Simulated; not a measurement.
# Single-point calculation, with input and output: MoS2 (part 1 of 3)

System: MoS2 (P6₃/mmc, 6 atoms in the cell).
Method: DFT PBE, scalar-relativistic, plane waves, PAW, spin-polarised.

The structure derives from an entry of the Crystallography Open Database. It belongs to a series of runs on one base structure; here: random orbitals: random, high filling. Figures and captions count atoms from 1; the log counts them from 0 in places.

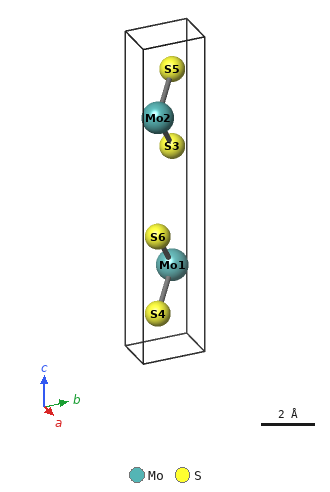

*The structure (ball-and-stick view of the cell of the calculation, seen slightly off an axis; atoms are numbered from 1 in the order of the input).*

Near neighbours in the crystal (not all of them lie inside the picture): Mo has 6 S at 2.37 Å; S has 3 Mo at 2.37 Å.

Summary:

- outcome: converged
- space group (tolerance 0.01 Å): P6₃/mmc (194)
- electrons treated: 52
- free energy: −13525.3923 eV
- Fermi energy: 11.662 eV
- gap on the k-point mesh: 0.98 eV
- net moment of the cell: 0.00 μB
- integrated absolute moment: 0.00 μB
- pressure: 8.88 GPa
- largest force (length of the vector): 1.215 eV/Å
- hardware: 4 threads of AMD EPYC (Zen 3), 189 GiB of memory available, shared host
- wall time: 2.3 min (CPU time 8.5 min)
- peak memory: 0.68 GiB

Notes:

Warnings of the run: starting moments were lost or changed; the typed occupations were not kept; the occupation matrices lower the symmetry.

Input file:
```yaml
crystal:
  lattice:
    - [3.16100152, 0.0, 0.0]
    - [-1.58050076, 2.73750762, 0.0]
    - [0.0, 0.0, 12.2949997]
  atoms:
    - { symbol: Mo, position: [0.3333333333, 0.6666666667, 0.25], spin: 2.0 }
    - { symbol: Mo, position: [0.6666666667, 0.3333333333, 0.75], spin: -2.0 }
    - { symbol: S, position: [0.3333333333, 0.6666666667, 0.6275] }
    - { symbol: S, position: [0.6666666667, 0.3333333333, 0.1275] }
    - { symbol: S, position: [0.3333333333, 0.6666666667, 0.8725] }
    - { symbol: S, position: [0.6666666667, 0.3333333333, 0.3725] }
basis:
  ecutwfc: 420
  ecutrho_ratio: 4
kpoints:
  mp_grid: { grid: [7, 7, 2] }
hamiltonian:
  xc: pbe
  hubbard:
    sites:
      - { site: 0, l: d, u_eff: 0.0, starting_ns: [{ spin: up, occupation_matrix: s0up }, { spin: down, occupation_matrix: s0down }] }
      - { site: 1, l: d, u_eff: 0.0, starting_ns: [{ spin: up, occupation_matrix: s1up }, { spin: down, occupation_matrix: s1down }] }
    occupation_matrices:
      s0up:
        matrix:
          - [0.05472, -0.08681, -0.10788, -0.11211, -0.00631]
          - [-0.08681, 0.31035, 0.12884, 0.36979, -0.17507]
          - [-0.10788, 0.12884, 0.6258, 0.1763, 0.38626]
          - [-0.11211, 0.36979, 0.1763, 0.49123, -0.21264]
          - [-0.00631, -0.17507, 0.38626, -0.21264, 0.51789]
      s0down:
        matrix:
          - [0.02, 0.0, 0.0, 0.0, 0.0]
          - [0.0, 0.02, 0.0, 0.0, 0.0]
          - [0.0, 0.0, 0.02, 0.0, 0.0]
          - [0.0, 0.0, 0.0, 0.02, 0.0]
          - [0.0, 0.0, 0.0, 0.0, 0.02]
      s1up:
        matrix:
          - [0.02, 0.0, 0.0, 0.0, 0.0]
          - [0.0, 0.02, 0.0, 0.0, 0.0]
          - [0.0, 0.0, 0.02, 0.0, 0.0]
          - [0.0, 0.0, 0.0, 0.02, 0.0]
          - [0.0, 0.0, 0.0, 0.0, 0.02]
      s1down:
        matrix:
          - [0.10397, -0.08918, 0.04738, -0.15779, 0.19396]
          - [-0.08918, 0.12812, -0.14766, 0.19197, -0.15625]
          - [0.04738, -0.14766, 0.75411, -0.26615, -0.2522]
          - [-0.15779, 0.19197, -0.26615, 0.36088, -0.27395]
          - [0.19396, -0.15625, -0.2522, -0.27395, 0.65292]
    ns_hold: until_converged
scf:
  occupations: { method: gaussian, width: 0.05 }
  lower_state_search: "off"
  max_iter: 150
output:
  forces: true
  stress: true
  eigenvalues: true
  populations: true
  hubbard: { sites: [{ site: 0, l: d }, { site: 1, l: d }] }
  write_density: true
  write_potential: true
  elf: true
  volumetric_format: npy
magnetization:
  spin_polarized: true
```

Launch command:
```bash
dft run input.yaml --threads 4 --pin off --max-ram 6144MiB --backend cpu --events-out ev --progress --plain --runs-dir out
```

Log:
```
Warning: crystal.symmetry: narrowed to the stabiliser of the occupation matrices — unitary ops 12 → 1, anti-unitary 12 → 0; lowered by the specified shells (site 0, l: d), (site 1, l: d); largest admitted image defect 4.4e-16, smallest excluded 4.6e-1 — at a splitting's scale: the group the occupation matrices' own texture admits
Mo: projections on atomic orbitals take those of the free atom [Ar 3d10] 4s2 4p6 4d5 5s1, of charge +0.00 (hamiltonian.pseudopotentials.projection_atoms); the dataset's partial waves leave at most 6.0e-6 of an orbital's norm unspanned inside its sphere
S: projections on atomic orbitals take those of the free atom [Ne] 3s2 3p4, of charge +0.00 (hamiltonian.pseudopotentials.projection_atoms); the dataset's partial waves leave at most 1.6e-7 of an orbital's norm unspanned inside its sphere
Engine: dft, x86_64-unknown-linux-gnu
Pseudopotentials: kind: paw
Pseudopotential: Mo, paw, valence charge 14, recommended cutoff 420 eV (normal), Mo.paw
Pseudopotential: S, paw, valence charge 6, recommended cutoff 420 eV (normal), S.paw
Functional definition: PBE
  parameter kappa = 0.804
  parameter beta = 0.06672455060314922
  exchange = pbe_x(kappa = kappa, mu = beta*pi^2/3)
  correlation = pbe_c(beta = beta)
Crystal: 6 atoms, lattice volume = 106.392 Å³
Basis set: ecut = 420 eV, 2057 PW (Γ), exchange–correlation on 48×48×180 points (8 copies of the dense FFT grid, shifted against one another)
Bands: 34, of which v1, the nominal top of the filled ones, is band 26 counted from 1 (25 counted from 0)
Symmetry: 1 space group operations
k-points: 50 of 98 (time reversal used)
Non-local potential: Mo, projectors of the file, l = 0: 3, l = 1: 2, l = 2: 2, l = 3: 1
Non-local potential: S, projectors of the file, l = 0: 2, l = 1: 2, l = 2: 2
PAW form: soft (Blöchl's): semilocal exchange-correlation on the pseudo side does not see the compensation charge
PAW one-centre angular grid: Mo, 590 points (default); XC on 64 Gauss nodes
PAW one-centre angular grid: S, 110 points (default); XC on 64 Gauss nodes
Initial density: superposition of atomic densities (chi_scale 0.1, normalization cell)
Starting moments: Σ|m| = 4 μB on 2 of 6 sites
Initial wavefunctions: pseudopotential atomic-orbital guess
Functional: x = pbe(κ = 0.804, μ = 0.2195149727645171), c = pbe(β = 0.06672455060314922)
```
